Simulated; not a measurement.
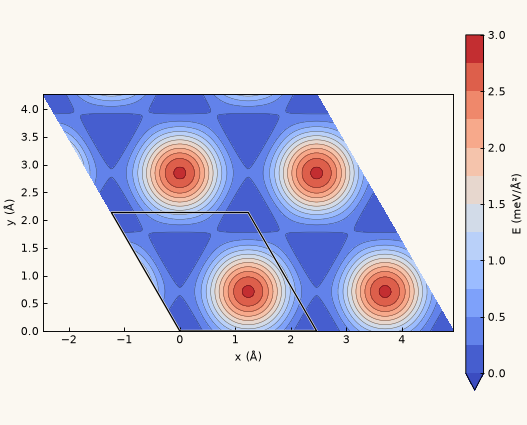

A bilayer of two C sheets, the upper one turned by 180 degrees about the normal (4 atoms in the cell). The upper layer of a bilayer is slid over the lower one; relaxed at each slide: nothing; the origin of the map has C3 above C1; the distance between the facing planes is held at 3.46 Å. Places are given modulo a cell vector. The map is drawn in real space over the plane of the slide. The grid has 6 × 6 points; 7 points were computed and 29 follow by symmetry. Energies are in meV/Å², from the lowest grid point. At a held distance the lowest stacking need not be the one that binds best once the distance relaxes. Computed with DFT PBE+D3(BJ), scalar-relativistic, plane waves, PAW. Settings: cutoff 420 eV, k-mesh 15×15×1, gaussian smearing 0.1 eV, no spin polarisation.

The picture shows filled contours, the outline of one cell of the 2 × 2 shown. Between grid points the surface is interpolated.

The lowest grid point is at (0/6, 0/6) of the cell vectors; the map holds 2 wells of about this depth. No other kind of well shows on this grid. The highest grid point, (4/6, 2/6) of the cell vectors, lies 2.80 meV/Å² above the lowest. On the interpolated surface the easiest way out of the lowest well to a well of about the same depth near (2/6, 4/6) of the cell vectors passes a barrier of about 0.26 meV/Å². Facing atoms of the upper layer at the lowest point: C above C, C above a hollow; at the highest: C above C.

The scan is repeated with another setting: the distance between the facing planes is held at 3.01 Å; all else is set up alike.

Question: How does the landscape change?

Answer: The lowest place stays at (0/6, 0/6) of the cell vectors. The span from the lowest to the highest grid point grows from 2.80 to 14.67 meV/Å². The easiest pass out of the lowest well goes from about 0.26 to about 1.4 meV/Å² on the interpolated surfaces. Closer layers feel more of the short-range repulsion between facing atoms, which depends on the stacking. In the new map: facing atoms of the upper layer at the lowest point: C above C, C above a hollow; at the highest: C above C.

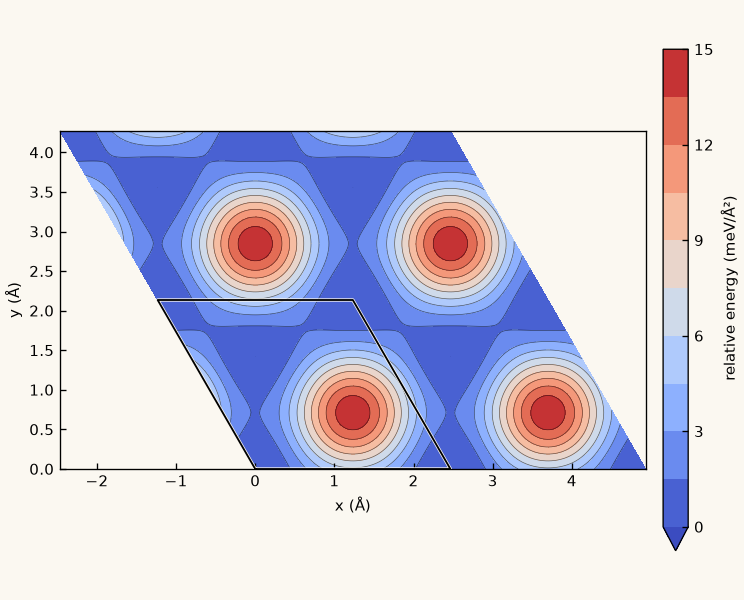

The map after the change, on a colour scale of its own. Drawn: filled contours, the outline of one cell of the 2 × 2 shown. Between grid points the surface is interpolated.

PAW datasets: the set soft_1.

Of two timed runs behind this (inputs of 4 atoms), the shorter took 63 s of wall time and the longer 71 s, on one thread of Arm Neoverse V1. Launch command: `dft run input.yaml --threads 1 --pin off --max-ram 3072MiB --backend cpu --events-out ev --progress --plain --runs-dir out`. The hosts were shared, and the program was a development build.
